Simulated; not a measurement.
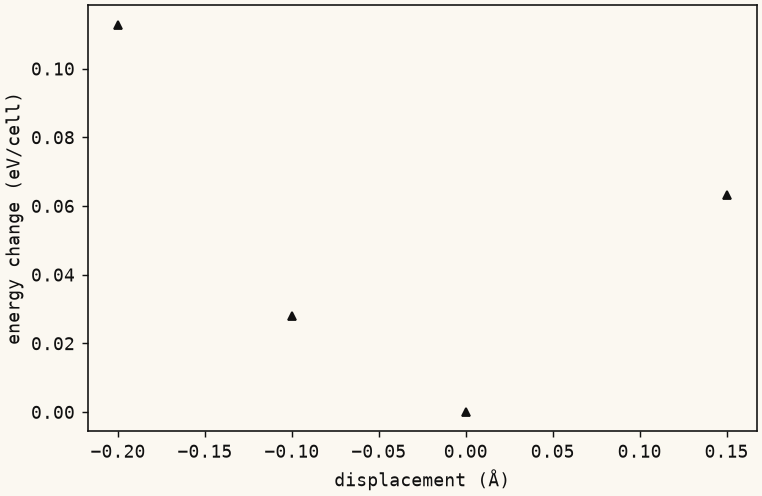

Plotted: energy change against displacement.

Calculation: one atom of a crystal moved along a line, all else fixed, by plane-wave density functional theory with PAW datasets, free energies less that of the undisturbed cell, pressure positive in compression; scalar-relativistic. Level: r2SCAN, no spin polarisation.

Question: For which of these solids was it computed?
A. ScAl₂, Fd-3m (No. 227), 18.0 Å³/atom, direction [0.70711, -0.70711, 0.0], moved atom 1
B. BN, F-43m (No. 216), 5.9 Å³/atom, direction [0.0, 1.0, 0.0], moved atom 5
C. InGaN₂, P3m1 (No. 156), 13.5 Å³/atom, direction [0.0, -0.61133, -0.79138], moved atom 4

Answer: A, ScAl₂: energy change from 0.0000 eV/cell to 0.1128 eV/cell. The others give: InGaN₂, energy change from 0.00 eV/cell to 1.44 eV/cell; BN, energy change from 0.0000 eV/cell to 0.1832 eV/cell.

Time and hardware: 18 of the runs behind this (r2SCAN single point; inputs of 4 to 8 atoms) needed 2.3 to 70 s of wall time each (median 18 s), on 1 to 2 threads of various AMD EPYC, Arm Neoverse and Intel Xeon processors. The hosts were shared, and the program was a development build.
